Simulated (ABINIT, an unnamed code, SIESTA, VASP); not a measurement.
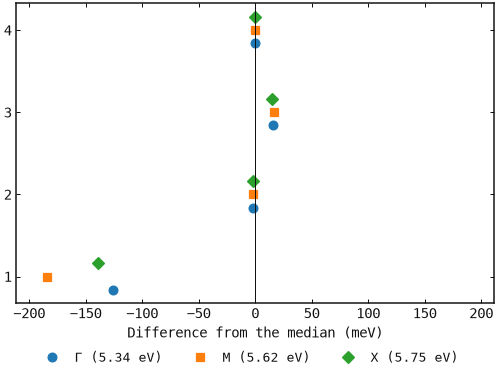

Lowest conduction level at each named k point, counted from the valence-band top at Γ, for rutile-type CaCl2, space group P4_2/mnm, 6 atoms in the cell; a = 6.405 Å, c = 4.184 Å (tetragonal axes). Four programs ran PBE (no spin polarisation, no spin-orbit coupling) on the same cell and 4×4×7 k mesh. The plot shows each result less the median of the plane-wave and all-electron runs, which the legend gives.

The programs are ABINIT, unnamed-code LAPW, SIESTA and VASP. Which number lies farthest out, and which program is it likely to be?

Answer. Number 1, off by −184 meV at M; it is SIESTA (local basis). The numbers: 1 SIESTA; 2 unnamed-code LAPW; 3 VASP; 4 ABINIT.

The plane-wave and all-electron programs (ABINIT, unnamed-code LAPW and VASP) agree within 20 meV at these points. SIESTA departs by up to −184 meV (at M).

```
    program          kind  valence electrons  Γ (eV)  M (eV)  X (eV)
     SIESTA   local basis                 48   5.214   5.432   5.610
unnamed-code LAPW  all-electron                  –   5.338   5.614   5.747
       VASP   plane waves                 48   5.356   5.633   5.764
     ABINIT   plane waves                 48   5.340   5.616   5.749
```

Settings. PseudoDojo 0.4 standard (PBE files), Fermi-Dirac smearing of 0.05 eV (SIESTA 5.4.2). all-electron LAPW, Fermi-Dirac smearing of 0.05 eV (unnamed code). VASP PAW PBE potentials, release 64 (Ca_sv, Cl), 520 eV cutoff, Fermi-Dirac smearing of 0.05 eV (VASP). JTH PAW PBE v2.0, 680 eV cutoff, Fermi-Dirac smearing of 0.05 eV (ABINIT 10.8.3 (patched build)).

LDA, GGA and most meta-GGA functionals understate gaps. The cell comes from a database of computed structures, and whether it is the stable form of this composition wasn't checked. unnamed-code LAPW: some modes are imaginary. SIESTA: the basis of atomic orbitals isn't converged, which shifts gaps and empty levels.

Cost of the runs:

- ABINIT: on 1 thread of an Intel Xeon Platinum 8175M (Skylake/Cascade Lake), started by `abinit run.abi > log 2>&1`.
- unnamed code: 78 s of wall time on 4 threads of an Intel Xeon Platinum 8259CL (Skylake/Cascade Lake), started by `dft run input.yaml --threads 4 --pin off --max-ram 12288MiB --backend cpu --events-out ev --progress --plain --runs-dir out`.
- SIESTA: on 1 thread of an Arm Neoverse V1, started by `siesta < CaCl2.fdf > CaCl2.out 2>&1`.
- VASP: on 1 core of an Intel Xeon Platinum 8375C (Ice Lake), started by `mpirun -np 1 vasp_std > vasp.out`.

Each time is that of a single run on a shared host, so it is rough. A run may also have computed things that aren't shown. The unnamed code was a development build.
